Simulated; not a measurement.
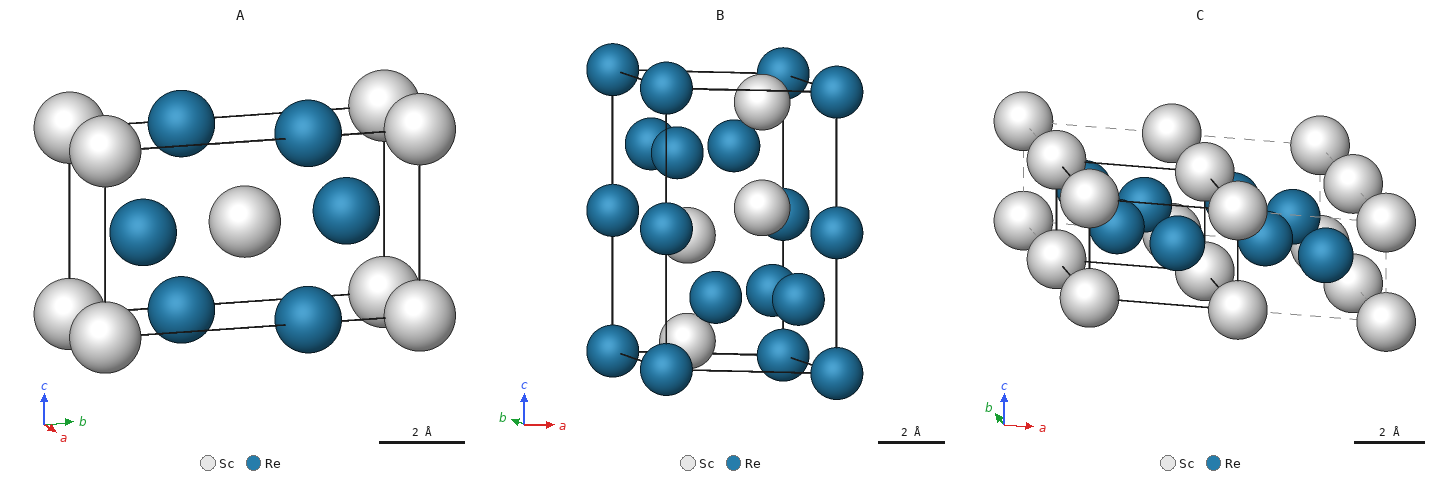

Three structures of ScRe₂, each relaxed to rest (conventional cells in solid outline, small ones repeated, each panel with its own scale). Method: DFT PBE, scalar-relativistic, plane waves, PAW, without spin polarisation.

### Name the structure in each panel.

A: 6 atoms a cell on a primitive orthorhombic lattice, Pnnm; B: 12 atoms a cell on a primitive hexagonal lattice, P6_3/mmc; C: AlB₂ type, P6/mmm.

### Which of these is lowest in energy, and how far above it do the others lie?

B, then A (+564 meV/atom) and C (+612 meV/atom), energies at zero smearing.

### Collect the results in a table.

| panel | structure | E − E(lowest) (meV/atom) | volume (Å³/atom) | gap (eV) |
| --- | --- | --- | --- | --- |
| B | P6_3/mmc | 0 | 17.4 | metal |
| A | Pnnm | 564 | 16.2 | metal |
| C | P6/mmm | 612 | 17.2 | metal |

Some of these may be structure types tried for this composition rather than known phases, and the most stable form need not be among them. Gaps are taken on the k-mesh, the band path or extra points of each run.

Timing: 3 timed runs behind this (PBE cell relaxation; inputs of 3 to 12 atoms) took 97 s to 5.2 min of wall time each, on one thread of Arm Neoverse V1 or Arm Neoverse V2. The hosts were shared, so the times are rough. The program was a development build.
